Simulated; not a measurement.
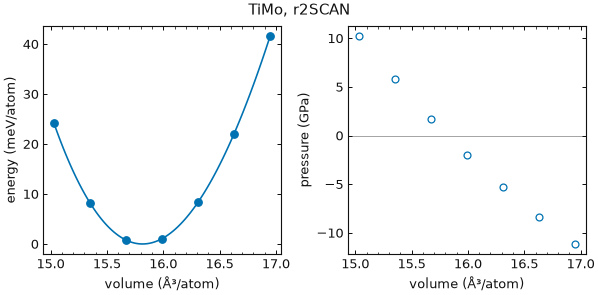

Caption: Energy and pressure against volume for TiMo, space group Cmmm (No. 65).

A third-order Birch–Murnaghan fit gives V0 = 15.82 Å³/atom, B0 = 183 GPa and B′ = 3.7. The energy is 24.15 meV/atom at volume 15.03 Å³/atom and 41.61 meV/atom at 16.95 Å³/atom; the lowest computed point is at volume 15.67 Å³/atom (0.78 meV/atom), and no other minimum shows. The pressure falls from 10.23 GPa at volume 15.03 Å³/atom to −11.14 GPa at 16.95 Å³/atom, and changes sign near 15.82 Å³/atom.

Computed with an electronic-structure code: plane-wave DFT, no spin polarisation; energies at scaled volumes of the given cell, shape and fractions fixed, counted from the fit's minimum, third-order Birch-Murnaghan fit. Level: r2SCAN.

- k mesh: 10×10×6
- occupations: Fermi–Dirac
- smearing width: 0.05 eV
- potentials: built-in PAW
- wave cutoff: 500 eV
- density cutoff: 2000 eV

Cell as given: a = 2.848 Å, b = 2.848 Å, c = 4.251 Å, α = 90.00°, β = 90.00°, γ = 111.95°; 2 atoms.

Limits of the calculation: shape and atomic fractions are frozen while scaling, which makes layered, chain and framework solids too stiff.

Run time: a run of the r2SCAN equation of state behind this (2 atoms in its input) took 53 s of wall time on one thread of Intel Xeon at 2.3 GHz. The host was shared with other jobs. The program was a development build.
